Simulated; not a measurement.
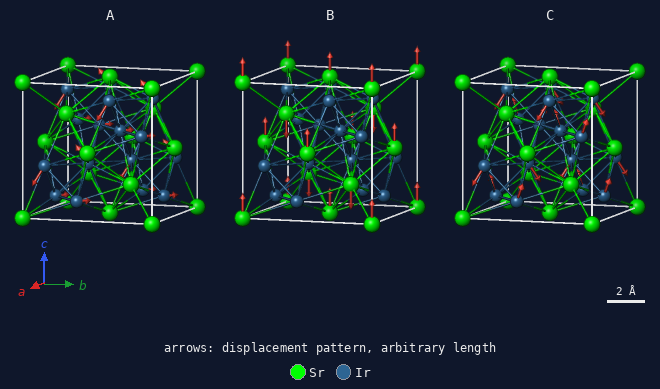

Three optical modes of crystalline SrIr$_{2}$ at the zone centre, in no order (one member of each degenerate set). The red arrows are the displacements of the atoms (eigenvector over the root of the mass), of arbitrary overall length and sign. A ball-and-stick model of the conventional cell (4 times the calculation's cell), seen slightly off an axis. Lengths and directions refer to the drawn axes.

These are results of DFT LDA, scalar-relativistic, plane waves, PAW, not measurements. Set-up: plane-wave cutoff 420 eV; k-point mesh 8 × 8 × 8; occupations fermi dirac; smearing width 0.15 eV; no spin polarisation.

The frequencies depend somewhat on the k-mesh and the smearing.

**Order them from the lowest to the highest frequency (imaginary ones first).**

C (60 cm⁻¹), A (95 cm⁻¹), B (166 cm⁻¹). C, E_u: The Sr atoms stay at rest; atoms of one kind move against one another, with no net shift of their sublattice. A, T₂u: The Sr atoms stay at rest; atoms of one kind move against one another, with no net shift of their sublattice. B, T₂g: The Ir atoms stay at rest; all motion is along c; atoms of one kind move against one another, with no net shift of their sublattice. The crystal is metallic in this run.

Run time: the LDA phonon run behind this needed 4.2 min (wall time) on 2 threads of Intel Xeon at 2.5 GHz (Skylake/Cascade Lake), with a peak memory of 2.4 GiB. Launch command: `dft run input.yaml --threads 2 --pin off --max-ram 6144MiB --backend cpu --events-out ev --progress --plain --runs-dir out`. The host was shared with other jobs. The program was a development build.
